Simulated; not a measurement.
# Calculations on CaAl$_{2}$Ge$_{2}$

**1. Relaxation**

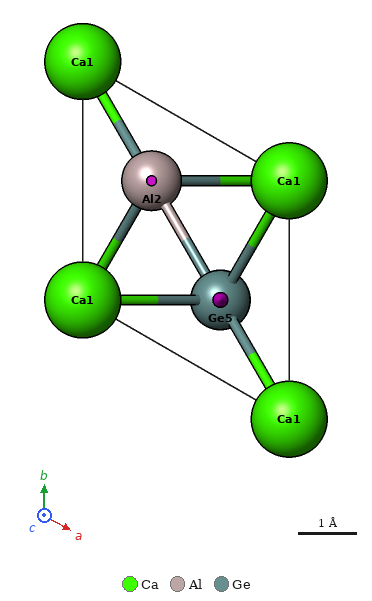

A relaxation of a crystal of CaAl2Ge2 (set up in P-3m1). The starting structure is drawn; purple arrows show the displacements (the part carried along by the change of the cell is left out), 30 times their true length.

Style: ball-and-stick. Shown: the cell of the calculation, along the c axis.

Computed with an electronic-structure code, DFT PBE, scalar-relativistic, plane waves, PAW. (plane-wave cutoff 420 eV; k-point mesh 12 × 12 × 6; occupations gaussian; smearing width 0.1 eV; no spin polarisation; cell and atoms relaxed; force threshold 0.005 eV/Å; at most 80 steps)

What did the optimiser do to the structure, and how much energy did it gain?

Answer. The largest moves relative to the cell, 0.023 Å, are those of Ge atoms. Largest moves by element: Ge 0.023 Å, Al 0.007 Å. Ca stays in place. The drawn cell changes as follows: a = b 4.176 → 4.205 Å (+0.7 %), c 7.177 → 7.160 Å (−0.2 %); the volume changes by +1.1 %. Among the contacts that change: Al–Ge 2.534 → 2.558 Å, Al–Ge 2.635 → 2.645 Å. The space group stays P-3m1 (No. 164). After 3 accepted moves (4 points after the start) the energy has fallen by 1.9 meV per atom. Largest force component: 0.18 eV/Å at the start, 0.0016 eV/Å at the end. Pressure: 1.00 GPa at the start and 0.00 GPa at the end. The SCF was repeated once at an unchanged geometry on a basis and grid sized afresh for the cell, which shifted the energy by less than 0.05 meV per atom at most.

**2. Relaxation**

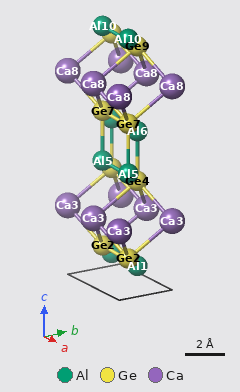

Starting structure of a slab of composition CaAl$_{2}$Ge$_{2}$ (cut from the P-3m1 phase). A ball-and-stick model of the 2 × 1 repeat of the cell, outlined in the plane, without the vacuum, seen slightly off an axis.

Case: (0 0 1) slab, atoms relaxed. The slab is the (0 0 1) face of CaAl2Ge2.

These are results of DFT PBE, scalar-relativistic, plane waves, PAW, not measurements.

Input file:
```yaml
crystal:
  lattice:
    - [4.2045901721, 0.0, 0.0]
    - [-2.1022950861, 3.6412819016, 0.0]
    - [0.0, 0.0, 27.4813433905]
  atoms:
    - { symbol: Al, position: [0.3333333333, 0.6666666667, 0.2729124226] }
    - { symbol: Ge, position: [0.6666666667, 0.3333333333, 0.3022610977] }
    - { symbol: Ca, position: [0.0, 0.0, 0.3697333504] }
    - { symbol: Ge, position: [0.3333333333, 0.6666666667, 0.4372056032] }
    - { symbol: Al, position: [0.6666666667, 0.3333333333, 0.4665542783] }
    - { symbol: Al, position: [0.3333333333, 0.6666666667, 0.5334457217] }
    - { symbol: Ge, position: [0.6666666667, 0.3333333333, 0.5627943968] }
    - { symbol: Ca, position: [0.0, 0.0, 0.6302666496] }
    - { symbol: Ge, position: [0.3333333333, 0.6666666667, 0.6977389023] }
    - { symbol: Al, position: [0.6666666667, 0.3333333333, 0.7270875774] }
basis:
  ecutwfc: 420
kpoints:
  mp_grid: { grid: [9, 9, 1] }
hamiltonian:
  xc: pbe
scf:
  occupations: { method: gaussian, width: 0.1 }
output:
  forces: true
  eigenvalues: true
relax:
  adjacent_minimum: "off"
  f_tol: 0.02
  max_steps: 60
efield:
  axis: 3
  dipole_correction: true
```

> Where does the relaxation end?

The largest moves relative to the layer's centre, 0.22 Å, are those of Ge2 and Ge9. Ge9 goes along the normal (+c). Largest moves by element: Ge 0.22 Å, Al 0.17 Å. Ca stays in place. The cell stays as it was. Among the contacts that change: Ca8–Ge9 3.055 → 3.192 Å, Al1–Ge2 2.558 → 2.462 Å, Al5–Ge7 2.645 → 2.651 Å. Among the angles between lasting bonds that change: Al1–Ge2–Ca3 161.0° → 149.1°, Al1–Ge2–Al1 110.5° → 117.3°, Ge2–Al1–Ge2 110.5° → 117.3°. Over 3 geometry steps the energy falls by 0.368 eV per cell of the calculation. The largest force component goes from 1.1 to 0.019 eV/Å.

The end point in the same view:

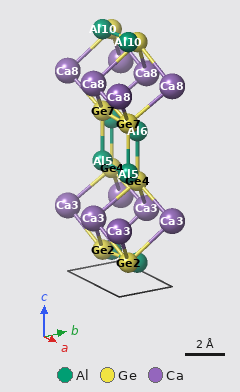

**3. A change**

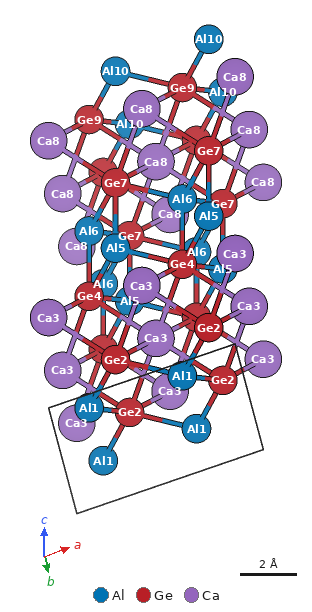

This is a (0 0 1) slab of CaAl₂Ge₂ as cut from the relaxed bulk. The picture is a ball-and-stick view of the 2 × 2 repeat of the cell, outlined in the plane, without the vacuum, seen from a free direction.

Level of theory: DFT PBE, scalar-relativistic, plane waves, PAW. Settings: plane-wave cutoff 420 eV; occupations gaussian; smearing width 0.1 eV; no spin polarisation. The k-mesh is chosen for each cell (9×9×5, 9×9×1).

Change: The atoms of the slab are relaxed at the bulk's in-plane cell.

Input

The input is the one shown above.

> What is the effect?

The surface energy (mean of the two faces) falls from 0.95 to 0.76 J/m². The top spacing, between the Al and Ge planes, goes from 0.81 to 0.41 Å (−49.0 %), the bottom one (Al to Ge) from 0.81 to 0.41 Å (−49.0 %). The work function of the top face goes from 3.68 to 4.22 eV. The lattice vectors keep their values. The largest moves relative to the layer's centre, 0.22 Å, are those of Ge2 and Ge9. Ge9 goes along the normal (+c). By element the largest moves are Ge 0.22 Å, Al 0.17 Å. Ca stays in place. Some distances before and after: Ca–Ge 3.055 → 3.053 to 3.192 Å, Al–Ge 2.558 → 2.462 to 2.559 Å, Al–Ge 2.645 → 2.651 Å.

Drawn alike, the variant:

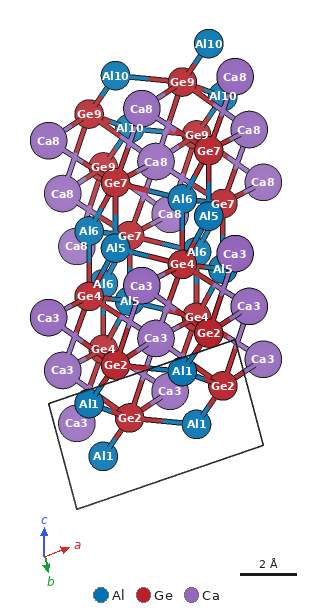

Wall time of the runs, where recorded: PBE single point (2 runs, 5 to 10 atoms), 5.5 to 31 s each; PBE cell relaxation (5 atoms), 52 s; PBE relaxation (10 atoms), 2.5 min. They ran on one thread of Intel Xeon Platinum 8488C (Sapphire Rapids), where recorded. The times give a sense of scale, and aren't a controlled comparison. Some hosts were shared, so the times are rough. The program was a development build.
